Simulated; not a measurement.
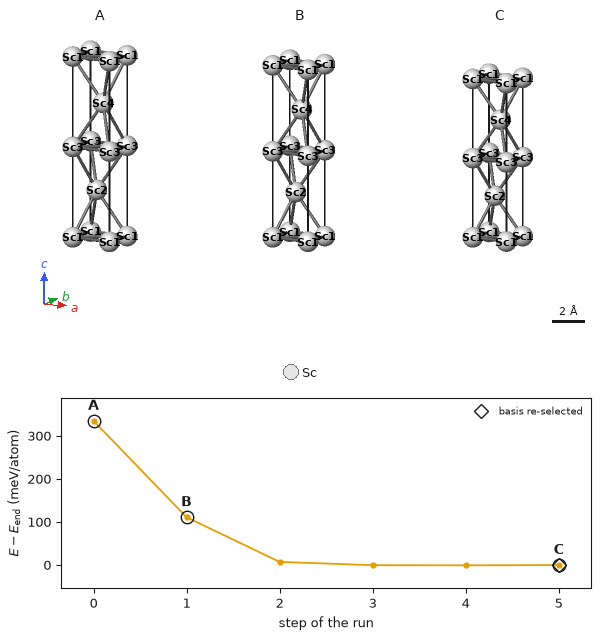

Frames of a relaxation of solid Sc (a generated structure, set up in P6_3/mmc) (coarse preliminary run), marked on the history of the run. A ball-and-stick model of the cell of the calculation, seen slightly off an axis.

Case: Al → Sc on all its sites, cell and atoms relaxed.

Level of theory: DFT PBE+D3(BJ), scalar-relativistic, plane waves, PAW. Settings: plane-wave cutoff 420 eV; k-point mesh 6 × 6 × 2; occupations gaussian; smearing width 0.1 eV; no spin polarisation; cell and atoms relaxed; force threshold 0.05 eV/Å; at most 60 steps.

Describe the path.

Answer. No atom moves by more than 0.005 Å relative to the cell. Cell: a = b 3.548 → 3.254 Å (−8.3 %), c 11.649 → 10.204 Å (−12.4 %). Volume −26.3 %. Among the contacts that change: Sc1–Sc2 3.561 → 3.168 Å, Sc1–Sc1 3.548 → 3.254 Å. The space group stays P6_3/mmc (No. 194). Over 4 accepted moves (5 points after the start) the energy falls by 335 meV per atom. All forces vanish by symmetry, so only the cell relaxes. Pressure: −10.22 GPa at the start and 0.04 GPa at the end. The SCF was repeated once at an unchanged geometry on a basis and grid sized afresh for the cell, which shifted the energy by 0.7 meV per atom at most. Cost: 5.1 s on 1 thread of AMD EPYC 9R45 96-Core Processor (Zen 5), with other jobs on the host, peak memory 0.45 GiB. Energy changes below include the shifts from bases selected anew. From step 0 to 1: volume −12.6 %, energy −224 meV per atom. From step 1 to 5: volume −15.7 %, energy −111 meV per atom.

| step | E − E(0), meV/atom | pressure, GPa | volume, Å³/atom | note |
| --- | --- | --- | --- | --- |
| 0 | 0.00 | -10.22 | 31.751 |  |
| 1 | -223.91 | -7.13 | 27.748 |  |
| 2 | -327.66 | -2.01 | 24.374 |  |
| 3 | -335.26 | 0.43 | 23.244 |  |
| 4 | -335.65 | 0.07 | 23.392 |  |
| 5 | -334.95 | 0.04 | 23.392 | same geometry, new basis |
